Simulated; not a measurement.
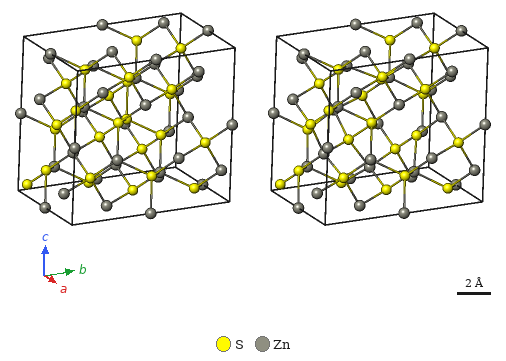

Two geometries of a defect cell of composition Zn23S25, drawn at one scale. One is the start of a relaxation, the other its converged end. A ball-and-stick model of the cell of the calculation (origin shifted), seen slightly off an axis.

The calculation used DFT PBE, scalar-relativistic, plane waves, PAW. Set-up: plane-wave cutoff 420 eV; k-point mesh 2 × 2 × 2; occupations gaussian; smearing width 0.01 eV; mesh shifted by (0.5, 0.5, 0.5); no spin polarisation; atoms relaxed in a fixed cell; force threshold 0.025 eV/Å; at most 45 steps.

**Which one is relaxed?**

The right one is the relaxed one. Case: S on a Zn site (b), charge +0, atoms relaxed at the host's cell. The energy falls by 1.506 eV per cell of the calculation in 7 accepted moves (8 points after the start). Largest force component: 1.4 eV/Å at the start, 0.021 eV/Å at the end. The line search rejected the trial step at point 5 of the run, counted from 0. An S atom moves most: 0.67 Å along [−1 −1 −1]. By element the largest moves are S 0.67 Å, Zn 0.18 Å. The lattice vectors keep their values. Near-neighbour distances that change, for instance: S–S 2.356 → 2.815 Å, S–S 2.361 → 2.045 Å, S–Zn 2.356 → 2.437 Å, S–Zn 2.356 → 2.303 Å. Among the angles between lasting bonds that change: S–Zn–S 109.6° → 98.4°, S–S–Zn 109.6° → 102.3°, Zn–S–Zn 109.3° → 115.6°. Cost: 2.8 min on 4 threads of Intel(R) Xeon(R) 6975P-C (Granite Rapids), with other jobs on the host, peak memory 2.7 GiB.
